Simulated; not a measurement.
MgO: several calculations on one system

**1. Scan**

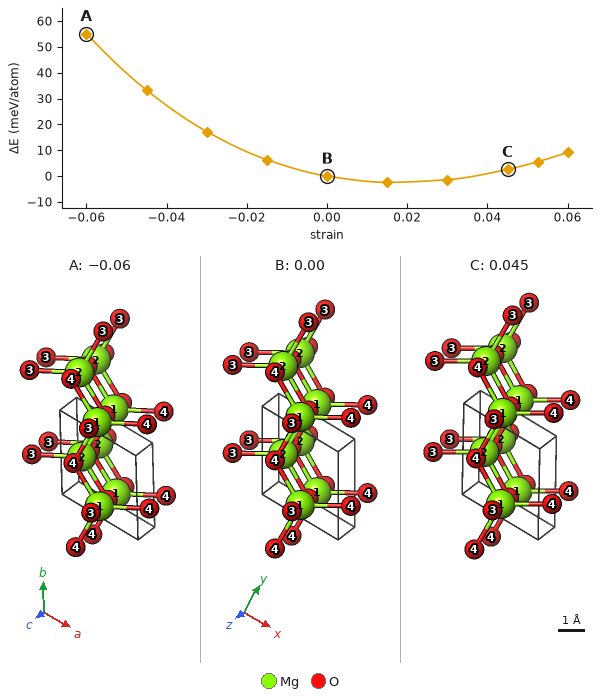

A crystal of MgO (P6_3/mmc): the cell is strained along y alone, with the atoms kept at their fractional coordinates. x, y and z are the Cartesian axes of the input. The lettered frames are marked on the plot. Style: ball-and-stick. Shown: the cell of the calculation, repeated 1 × 2 × 2 with one cell outlined, along the c axis, with a slight tilt.

The calculation used DFT PBE, scalar-relativistic, plane waves, PAW. (plane-wave cutoff 420 eV; k-point mesh 6 × 6 × 6; occupations gaussian; smearing width 0.05 eV; no spin polarisation). Energies (free energies at the smearing named) are counted from the cell as listed in its source, which wasn't relaxed.

Read off the main features of the energy profile.

Of the computed points the lowest is at the strain 0.015, −2.4 meV/atom. The unrelaxed reference is under a pressure of 4.5 GPa, which tilts the curve. The distortion takes the space group from P6_3/mmc to Cmcm. At the strain −0.06 the cell of the drawing goes b 3.486 → 3.331 Å, γ 120.0° → 121.6°.

**2. Scan**

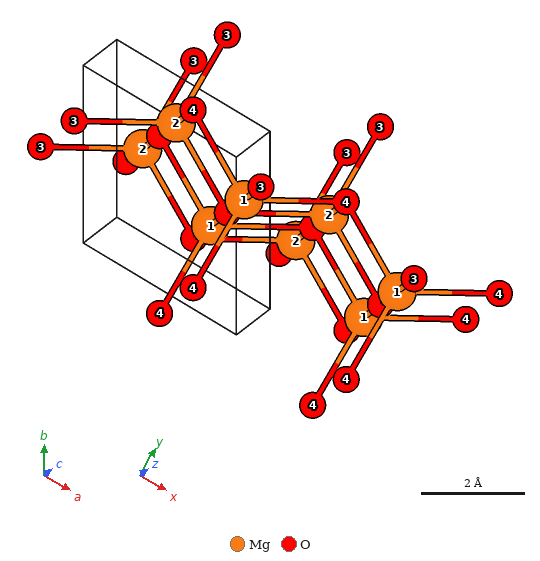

Energy scan for crystalline MgO (P6_3/mmc), in which the cell is strained equally along x and y and separately along z, with the atoms kept at their fractional coordinates. x, y and z are the Cartesian axes of the input. The picture shows the reference cell. The picture is a ball-and-stick view of the cell of the calculation, repeated 2 × 1 × 2 with one cell outlined, seen along the c axis, with a slight tilt.

Computed with DFT PBE, scalar-relativistic, plane waves, PAW. (plane-wave cutoff 420 eV; k-point mesh 6 × 6 × 6; occupations gaussian; smearing width 0.05 eV; no spin polarisation). Energies (free energies at the smearing named) are counted from the cell as listed in its source, which wasn't relaxed.

The input:
```yaml
crystal:
  lattice:
    - [3.4863778627, 0.0, 0.0]
    - [-1.7431889314, 3.0192917963, 0.0]
    - [0.0, 0.0, 4.17804122]
  atoms:
    - { symbol: Mg, position: [0.6666666667, 0.3333333333, 0.75] }
    - { symbol: Mg, position: [0.3333333333, 0.6666666667, 0.25] }
    - { symbol: O, position: [0.6666666667, 0.3333333333, 0.25] }
    - { symbol: O, position: [0.3333333333, 0.6666666667, 0.75] }
basis:
  ecutwfc: 420
kpoints:
  mp_grid: { grid: [6, 6, 6] }
hamiltonian:
  xc: pbe
scf:
  occupations: { method: gaussian, width: 0.05 }
output:
  forces: true
  stress: true
  eigenvalues: true
  write_density: true
  write_potential: true
  elf: true
  volumetric_format: npy
```

Launched with:
```bash
dft run input.yaml --threads 1 --pin off --max-ram 2560MiB --backend cpu --events-out ev --progress --plain --runs-dir out
```

Give the energy at each point on a grid with rows −0.030, −0.015, 0.000, 0.015, 0.030 and columns −0.030, −0.015, 0.000, 0.015, 0.030 (strain along x and y; strain along z).

Rows: strain along x and y; columns: strain along z; values in meV/atom.

|  | −0.030 | −0.015 | 0.000 | 0.015 | 0.030 |
| --- | --- | --- | --- | --- | --- |
| −0.030 | 70.5 | 52.5 | 39.8 | 31.6 | 27.3 |
| −0.015 | 39.7 | 24.2 | 13.9 | 8.2 | 6.2 |
| 0.000 | 20.7 | 7.8 | 0.0 | −3.3 | −3.0 |
| 0.015 | 11.9 | 1.5 | −3.8 | −4.8 | −2.1 |
| 0.030 | 11.9 | 3.9 | 1.1 | 2.5 | 7.4 |

In pairs of (strain along x and y; strain along z): the lowest computed point lies at (0.015, 0.015) (−4.8 meV/atom), the highest at (−0.030, −0.030) (70.5 meV/atom). The valley is tilted: raising the in-plane strain is made harder by raising the strain along z. Over the ranges scanned the energy rises more along the first axis, the in-plane strain. The pressure runs from −6.1 GPa at (0.030, 0.030) to 20.1 GPa at (−0.030, −0.030).

As a map, interpolated between the computed points (dots):

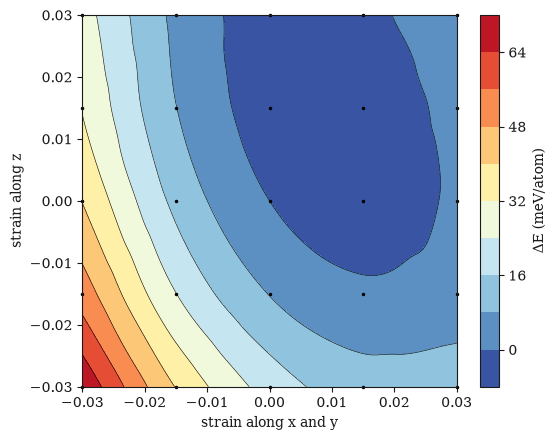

**3. Energy map**

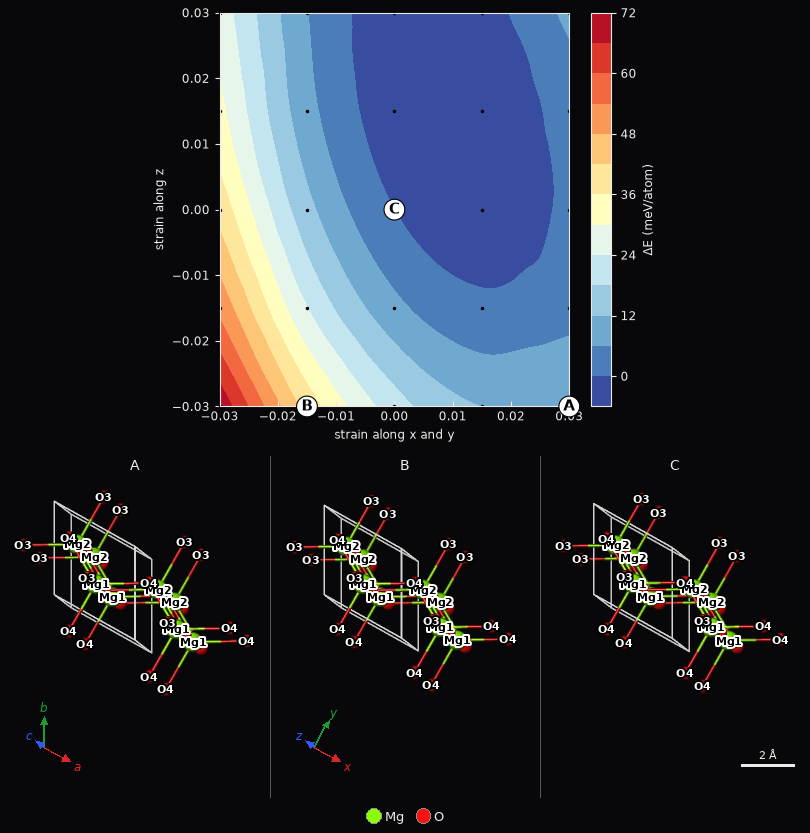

A scan of crystalline MgO (P6_3/mmc): the cell is strained equally along x and y and separately along z, with the atoms kept at their fractional coordinates. x, y and z are the Cartesian axes of the input. The map is interpolated between the computed points (dots). The lettered frames are marked on it. The picture is a ball-and-stick view of the cell of the calculation, repeated 2 × 1 × 2 with one cell outlined, seen along the c axis, with a slight tilt.

These are results of an electronic-structure code, DFT PBE, scalar-relativistic, plane waves, PAW, not measurements. Set-up: plane-wave cutoff 420 eV; k-point mesh 6 × 6 × 6; occupations gaussian; smearing width 0.05 eV; no spin polarisation. Energies (free energies at the smearing named) are counted from the cell as listed in its source, which wasn't relaxed.

What does the map show?

Answer. In pairs of (strain along x and y; strain along z): the lowest computed point lies at (0.015, 0.015) (−4.8 meV/atom), the highest at (−0.030, −0.030) (70.5 meV/atom). The valley is tilted: raising the in-plane strain is made harder by raising the strain along z. Over the ranges scanned the energy rises more along the first axis, the in-plane strain. The pressure runs from −6.1 GPa at (0.030, 0.030) to 20.1 GPa at (−0.030, −0.030). The frames lie at A (0.030, −0.030): 11.9 meV/atom, B (−0.015, −0.030): 39.7 meV/atom, C (0.000, 0.000): 0.0 meV/atom.

Cost: 34 of the runs behind this (PBE single point; inputs of 4 atoms) took 1.8 to 4.1 s of wall time each (median 2.6 s), on one thread of Intel Xeon at 2.5 GHz (Skylake/Cascade Lake). The hosts were shared, and the program was a development build.
